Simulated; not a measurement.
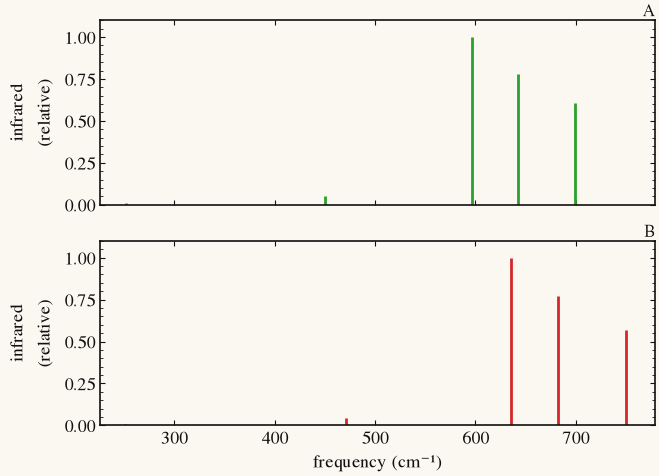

The figure compares two calculations of the infrared spectrum of the zone-centre phonons. The first is for AlGaN₂, space group P-4m2 (No. 115).

Starting cell:
```cif
data_structure
_symmetry_space_group_name_H-M 'P 1'
_symmetry_Int_Tables_number 1
_cell_length_a 3.1083
_cell_length_b 3.1083
_cell_length_c 4.3722
_cell_angle_alpha 90.000
_cell_angle_beta 90.000
_cell_angle_gamma 90.000
_cell_volume 42.24
loop_
_atom_site_label
_atom_site_type_symbol
_atom_site_fract_x
_atom_site_fract_y
_atom_site_fract_z
_atom_site_occupancy
Al1 Al 0.50000 0.50000 0.50000 1
Ga1 Ga 0.00000 0.00000 0.00000 1
N1 N 0.50000 0.00000 0.73956 1
N2 N 0.00000 0.50000 0.26044 1
```

Method: infrared-active and silent optical phonons at the zone centre of an insulator with atoms at rest in the given cell, intensity summed over the level, zero macroscopic field, imaginary frequencies are negative; PAW. Level: PBEsol, no spin polarisation.

- wave cutoff: 420 eV
- k mesh: 8×8×6
- occupations: fixed
- pressure: 7 GPa

In the second, the cell is compressed by 4.4 % in volume, to 10.09 Å³/atom, with shape and atoms relaxed (pressure 18 GPa against 7).

Which of A and B is the second calculation, and what did the change do?

Answer. B. The strongest infrared line rises from 596.1 to 635.3 cm⁻¹ (+6.6 %) and the highest clear line rises from 699.6 to 750.1 cm⁻¹ (+7.2 %). The shift of the strongest infrared line amounts to a Grüneisen parameter of 1.41.

For both, limits of the calculation: response not fully shown to be converged on the k mesh.

Timing: of two timed runs behind this (PBEsol phonon), the shorter took 80 s of wall time and the longer 87 s, on one thread of Intel Xeon Platinum 8488C (Sapphire Rapids). Launch command: `dft run input.yaml --threads 1 --pin off --max-ram 3072MiB --backend cpu --events-out ev --progress --plain --runs-dir out`. The hosts were shared, so the times are rough. The program was a development build.
